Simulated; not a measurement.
A series of calculations on Zr$_{2}$Cu

### Relaxation

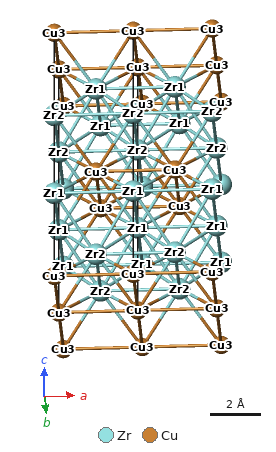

This is the input geometry for a relaxation of crystalline Zr$_{2}$Cu (set up in I4/mmm) (coarse preliminary run). A ball-and-stick model of the conventional cell (2 times the calculation's cell), repeated 2 × 2 × 1 with one cell outlined, seen from a free direction. Lengths and directions refer to the drawn axes.

The calculation used DFT PBE, scalar-relativistic, plane waves, PAW.

Input file:
```yaml
crystal:
  lattice:
    - [-1.6102, 1.6102, 5.5916]
    - [1.6102, -1.6102, 5.5916]
    - [1.6102, 1.6102, -5.5916]
  atoms:
    - { symbol: Zr, position: [0.34, 0.34, 0.0] }
    - { symbol: Zr, position: [0.66, 0.66, 0.0] }
    - { symbol: Cu, position: [0.0, 0.0, 0.0] }
basis:
  ecutwfc: 420
kpoints:
  mp_grid: { grid: [8, 8, 8] }
hamiltonian:
  xc: pbe
scf:
  occupations: { method: gaussian, width: 0.1 }
output:
  forces: true
  stress: true
  eigenvalues: true
relax:
  adjacent_minimum: "off"
  f_tol: 0.05
  max_steps: 80
  cell: { stress_tol: 0.5 }
```

Run as
```bash
dft run input.yaml --threads 1 --pin off --max-ram 1331MiB --backend cpu --events-out ev --progress --plain --runs-dir out
```

Where does the relaxation end?

The largest moves relative to the cell, 0.064 Å, are those of Zr1 and Zr2. Zr2 goes along −c. Cu stays in place. The volume changes by +1.0 %, with a = b 3.220 → 3.227 Å (+0.2 %), c 11.183 → 11.247 Å (+0.6 %). Near-neighbour distances that change, for instance: Zr1–Zr2 3.579 → 3.471 Å, Zr1–Zr2 (another image) 3.039 → 3.137 Å, Zr1–Cu3 2.896 → 2.867 Å, Zr1–Zr1 3.220 → 3.227 Å. The space group stays I4/mmm (No. 139). After 2 accepted moves (4 points after the start) the energy has fallen by 60.2 meV per cell of the calculation. Largest force component: 0.97 eV/Å at the start, 0.036 eV/Å at the end. Pressure: 1.80 GPa at the start and −0.10 GPa at the end. The line search rejected the trial step at point 1 of the run, counted from 0. The SCF was repeated once at an unchanged geometry on a basis and grid sized afresh for the cell, which shifted the energy by 0.1 meV per cell of the calculation at most.

After the run, drawn alike:

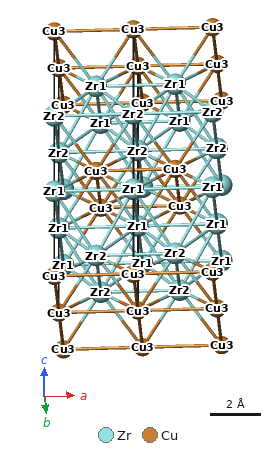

### A change

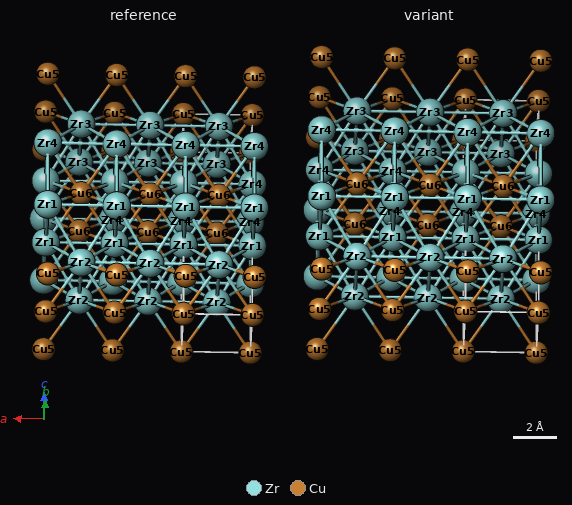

Left: solid Zr2Cu (set up in I4/mmm). Right: the same structure after one change, at the same scale. A ball-and-stick model of the cell of the calculation, repeated 3 × 2 × 1 with one cell outlined, seen from a free direction.

All numbers below come from DFT PBE, scalar-relativistic, plane waves, PAW. Settings: plane-wave cutoff 420 eV; k-point mesh 12 × 12 × 4; occupations gaussian; smearing width 0.1 eV; no spin polarisation.

> Which change leads from the left to the right?

Equal strain along all axes, +6.0 %, is applied. The cell is then held and the atoms relaxed.

> And its effect?

Energy change: +180 meV per atom. The pressure goes from 0.0 to −13.3 GPa. The principal stresses (compression positive) are −13.0 GPa along c and −13.5 GPa across it. The drawn cell changes as follows: a = b 3.231 → 3.425 Å (+6.0 %), c 11.203 → 11.875 Å (+6.0 %); the volume changes by +19.1 %. The largest moves relative to the cell, 0.030 Å, are those of Zr1, Zr2, Zr3 and Zr4. Zr4 goes along +c. Cu stays in place. Among the bonded contacts that change: Zr–Zr 3.455 → 3.722 Å, Zr–Zr 3.231 → 3.425 Å, Cu–Zr 2.864 → 3.054 Å, Zr–Zr 3.135 → 3.282 Å. The space group stays I4/mmm (No. 139).

### Series

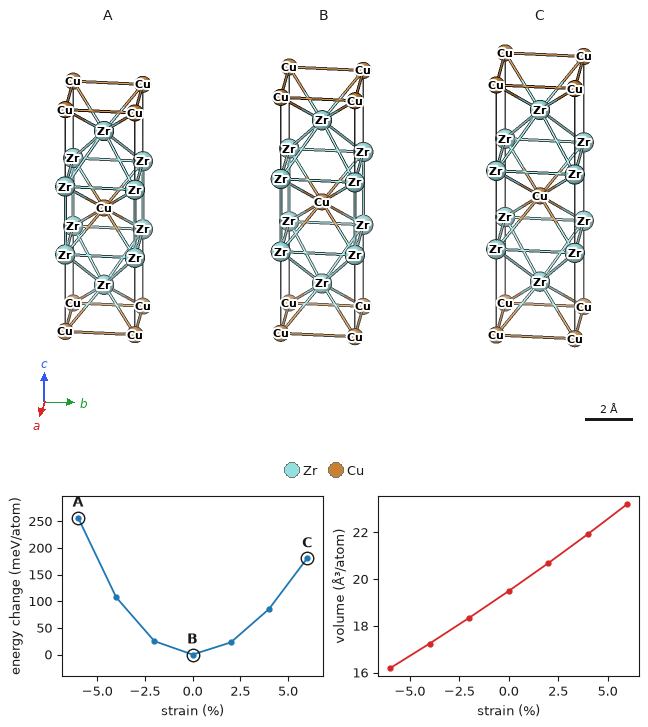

Members of a series of calculations on a crystal of Zr2Cu (set up in I4/mmm), marked on the first curve. Style: ball-and-stick. Shown: the cell of the calculation, from a free direction.

The calculation used an electronic-structure code, DFT PBE, scalar-relativistic, plane waves, PAW. Settings: plane-wave cutoff 420 eV; k-point mesh 12 × 12 × 4; occupations gaussian; smearing width 0.1 eV; no spin polarisation.

### Describe the series.

Equal strain along all axes, cell held, atoms relaxed. A (strain −6.0 %): energy change 257 meV/atom, volume 16.19 Å³ per atom. B (strain 0.0 %): energy change 0.0 meV/atom, volume 19.49 Å³ per atom. C (strain 6.0 %): energy change 180 meV/atom, volume 23.21 Å³ per atom. The rest compares A with C. The volume changes by +43.4 %, with a = b 3.037 → 3.425 Å (+12.8 %), c 10.531 → 11.875 Å (+12.8 %). Some distances before and after: Zr–Zr 3.230 → 3.722 Å, Zr–Zr 3.037 → 3.425 Å, Cu–Cu 3.037 → 3.425 Å.

Wall times, where recorded: PBE single point (6 atoms), 7.6 s on one thread (processor not recorded); PBE cell relaxation (3 atoms), 25 s on one thread of Arm Neoverse V2; PBE relaxation (6 runs, 6 atoms), 40 to 70 s each on one thread (processor not recorded). The times give a sense of scale, and aren't a controlled comparison. Some hosts were shared with other jobs. The program was a development build.
